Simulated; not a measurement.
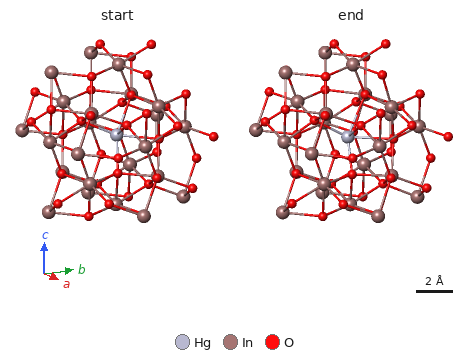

The structure of a defect cell of composition In15HgO24 (cell charge −1) before (left) and after (right) a relaxation, at one scale.

A ball-and-stick model of the atoms within 5.8 Å of the atom that moves most (axes of the cell of the calculation (origin shifted)), seen slightly off an axis.

Level of theory: DFT PBEsol, scalar-relativistic, plane waves, PAW. Settings: plane-wave cutoff 420 eV; k-point mesh 2 × 2 × 2; occupations gaussian; smearing width 0.02 eV; mesh shifted by (0.5, 0.5, 0.5); no spin polarisation; atoms relaxed in a fixed cell; force threshold 0.03 eV/Å; at most 40 steps.

Question: Describe what moved and what it gained.

Answer: The energy falls by 0.253 eV per cell of the calculation in 4 geometry steps. Largest force component: 0.78 eV/Å at the start, 0.011 eV/Å at the end. The largest move is that of the Hg atom, 0.22 Å along [−1 −1 −1]. By element the largest moves are Hg 0.22 Å, In 0.09 Å, O 0.07 Å. The lattice vectors keep their values. Some distances before and after: Hg–O 2.371 → 2.556 Å, In–O 2.238 → 2.196 Å, In–O 2.115 → 2.082 Å, In–O 2.212 → 2.182 Å. Among the angles between lasting bonds that change: O–Hg–O 107.4° → 113.1°, Hg–O–In 127.4° → 122.0°, O–In–O 162.6° → 167.6°.

Limits of the set-up: the periodic images lie only 8.0 Å apart, so the values are limited by the cell's size; the cell is charged, on a uniform background, and energies carry no finite-size correction.

Time and hardware: the PBEsol relaxation behind this (40 atoms in its input) took 35 s of wall time on 8 threads of Arm Neoverse V2, with a peak memory of 1.4 GiB. The command was `dft run input.yaml --threads 8 --pin off --max-ram 16384MiB --backend cpu --events-out ev --progress --plain --runs-dir out`. The host was shared, and the program was a development build.
